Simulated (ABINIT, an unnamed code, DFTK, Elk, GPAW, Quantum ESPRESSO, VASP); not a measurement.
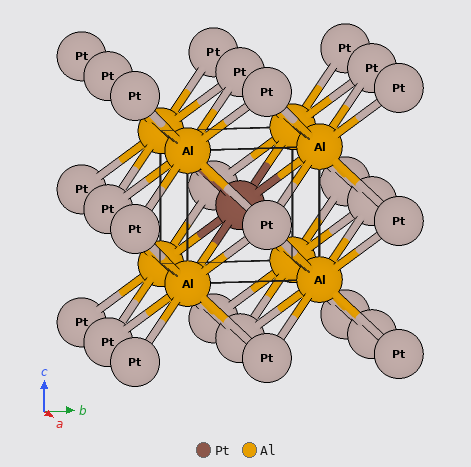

AlPt, caesium chloride (CsCl, B2) type, space group Pm-3m (No. 221), a = 3.092 Å, b = 3.092 Å, c = 3.092 Å, α = 90.00°, β = 90.00°, γ = 90.00° (14.77 Å³/atom). Figure: ball-and-stick view slightly off an axis. Lines trace the edges of the conventional unit cell. Bonded atoms from the next cells complete the picture, in fainter colours. The cell is a structure listed in the Materials Project. Other forms of this composition are known.

The cell was scaled uniformly, at fixed shape and fractional positions, in seven programs or potential sets. Alike in all runs: functional PBE; k mesh 9 × 9 × 9 on the run's cell of 2 atoms; occupations fermi-dirac, width 0.05 eV; no spin polarisation; no spin-orbit coupling.

Energies from VASP (PBE potentials, release 64 Pt, Al):

```tsv
volume (Å³/atom)	E − E(lowest point) (meV/atom)
13.888	32.43
14.183	13.36
14.478	2.87
14.774	0.00
15.069	3.95
15.365	13.94
15.660	29.31
```

What equilibrium volume and bulk modulus do these points give?

V0 = 14.74 Å³/atom (a0 = 3.090 Å), B0 = 186 GPa and B0′ = 4.8. V0 lies 0.2 % below the volume of the cell as given.

The same fit in all programs:

```tsv
program	V0 (Å³/atom)	a0 (Å)	B0 (GPa)	B0′
VASP (PBE potentials, release 64 Pt, Al)	14.74	3.090	186	4.8
Quantum ESPRESSO (SSSP 1.3 efficiency)	?	?	?	?
DFTK (PseudoDojo 0.4.1 standard)	14.73	3.088	186	4.8
ABINIT (JTH PAW PBE v2.0)	14.75	3.090	188	4.8
Elk (all-electron)	14.76	3.091	185	4.8
GPAW (PAW data 1.2.1)	14.79	3.093	184	4.8
unnamed code (unnamed-code PAW soft_1)	14.75	3.090	185	4.7
```

Estimate the row of Quantum ESPRESSO (SSSP 1.3 efficiency).

V0 = 14.74 Å³/atom, a0 = 3.089 Å, B0 = 186 GPa and B0′ = 4.8. The other rows span 14.73 to 14.79 Å³/atom and 184 to 188 GPa.

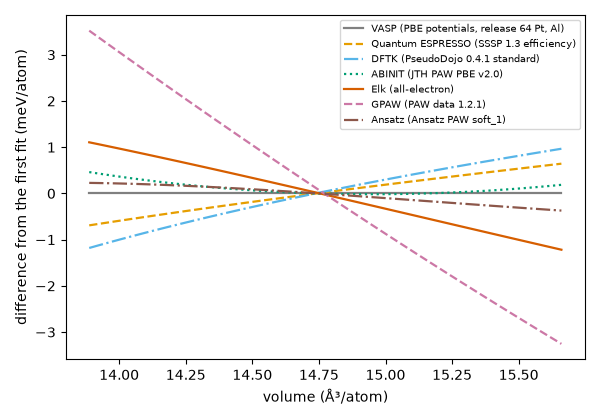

Each fitted curve, counted from its own minimum, less that of VASP (PBE potentials, release 64 Pt, Al). With one functional throughout, the spread comes from potentials, basis sets and numerical settings; B0′ is uncertain by a few tenths over so narrow a range.

Time and hardware:

|  | VASP | Quantum ESPRESSO | DFTK | ABINIT | Elk | GPAW | unnamed code |
| --- | --- | --- | --- | --- | --- | --- | --- |
| wall time | – | – | – | – | – | – | 6.9 s |
| run on | 1 core | 1 thread | 1 thread | 1 thread | 2 threads | 1 thread | 1 thread |
| processor | AMD EPYC 9R45 (Zen 5) | Arm Neoverse V1 | Intel Xeon Platinum 8259CL (Skylake/Cascade Lake) | Arm Neoverse V1 | Intel Xeon 6975P-C (Granite Rapids) | Intel Xeon Platinum 8375C (Ice Lake) | Intel Xeon at 2.3 GHz |
| launch command | `mpirun -np 1 vasp_std > vasp.out` | `OMP_NUM_THREADS=1 pw.x -in pw.in > pw.out` | `julia --threads=1 run.jl` | `abinit run.abi > log 2>&1` | `OMP_NUM_THREADS=2 elk` | `OMP_NUM_THREADS=1 python run.py` | not recorded |

Timed once on a shared host, so it is rough. The unnamed code's time covers its whole scan over volumes. A time includes anything else that the run computed. The unnamed code was a development build. Quantum ESPRESSO was version 7.5.
